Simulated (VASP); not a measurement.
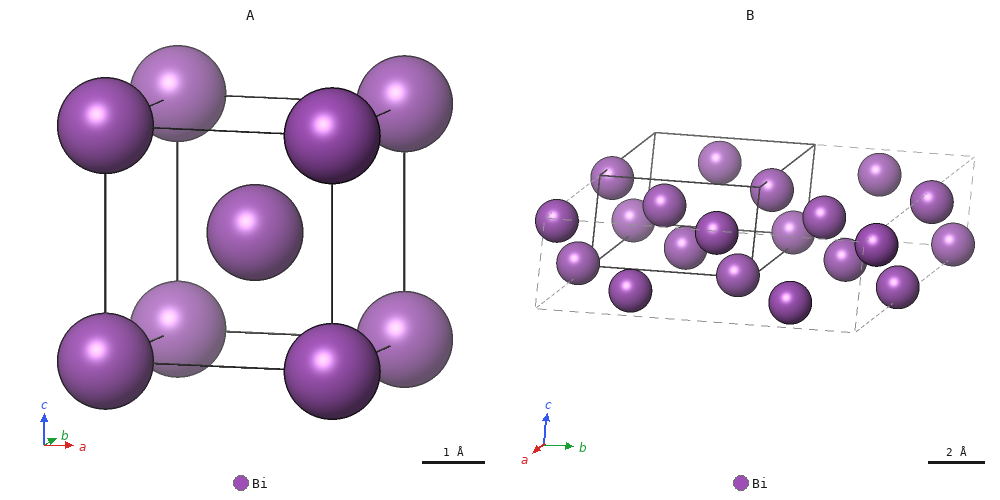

Two structures of Bi, each relaxed (cell and atoms) at zero pressure; conventional cells in solid outline, small ones repeated, each panel with its own scale. Alike in all runs: VASP 6.6.1; functional LDA; VASP's PAW LDA potentials, release 64 (Bi_d); cutoff 600 eV; occupations fermi-dirac, width 0.05 eV; no spin polarisation; no spin-orbit coupling.

> Give the type and space group of each panel.

A: body-centred cubic (W type), Im-3m; B: 4 atoms a cell on a base-centred monoclinic lattice, C2/m.

> Which of these is lowest in energy, and how far above it do the others lie?

B, then A (+63 meV/atom), static energies at zero smearing.

> Could pressure favour another of these structures?

A is denser (29.4 against 31.7 Å³/atom), so pressure favours it. Setting PΔV equal to ΔE at fixed volumes gives a first estimate of 4.4 GPa for the crossing; compression of both forms, other phases and heat would move it.

> Collect the results in a table.

| panel | space group | E − E(lowest) (meV/atom) | volume (Å³/atom) |
| --- | --- | --- | --- |
| B | C2/m | 0 | 31.7 |
| A | Im-3m | 63 | 29.4 |

The starts are database entries or structure types tried for this composition, and the most stable form need not be among them.

Caveat: spin-orbit coupling is left out, which matters for Bi, in volumes and forces too.

Time and hardware: of two timed runs behind this (LDA cell relaxation), the shorter took 18 s of wall time and the longer 13 min, on one MPI rank of Intel Xeon 6975P-C (Granite Rapids). Launch command: `mpirun -np 1 vasp_std > vasp.out`. The hosts were shared with other jobs.
